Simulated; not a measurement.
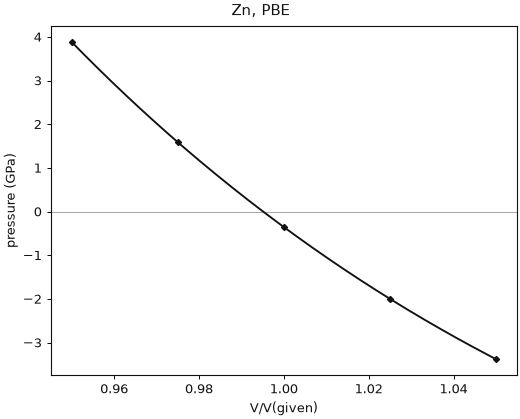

The figure shows the pressure against V/V(given) for Zn, space group P6_3/mmc (No. 194).

The given structure:
```xyz
2
Lattice="2.6648 0.0000 0.0000 -1.3324 2.3078 0.0000 0.0000 0.0000 4.9467" Properties=species:S:1:pos:R:3 pbc="T T T"
Zn    0.0000    1.5385    1.2367
Zn    1.3324    0.7693    3.7100
```

How it was computed, with an electronic-structure code: periodic Kohn-Sham DFT of a crystal at fixed atoms, scaled to the stated factor times the given cell; pressure positive in compression. Level: PBE.

method frozen-core PAW; relativity scalar; k mesh 18×18×8; occupations Fermi–Dirac; smearing width 0.03 eV; wave cutoff 420 eV; PAW set soft_2.

V(given) is 15.21 Å³/atom.

From this curve and the settings, what does the calculation give for the largest field gradient Vzz at the same points?

The largest field gradient Vzz falls from 3.809 1e21 V/m² at V/V(given) 0.950 to 3.201 1e21 V/m² at 1.050.

```
V/V(given)  largest field gradient Vzz (1e21 V/m²)
     0.950                                   3.809
     0.975                                   3.643
     1.000                                   3.498
     1.025                                   3.346
     1.050                                   3.201
```

Keep in mind: no gap: field gradients move with the k mesh; the atomic fractions, and in a volume scan the shape, are frozen while scaling, which makes layered, chain and framework solids too stiff.

Cost: 4 timed runs behind this (inputs of 2 atoms) took 1.9 to 11 s of wall time each, on one thread of Arm Neoverse V1 (where recorded). Some hosts were shared, so the times are rough. The program was a development build.
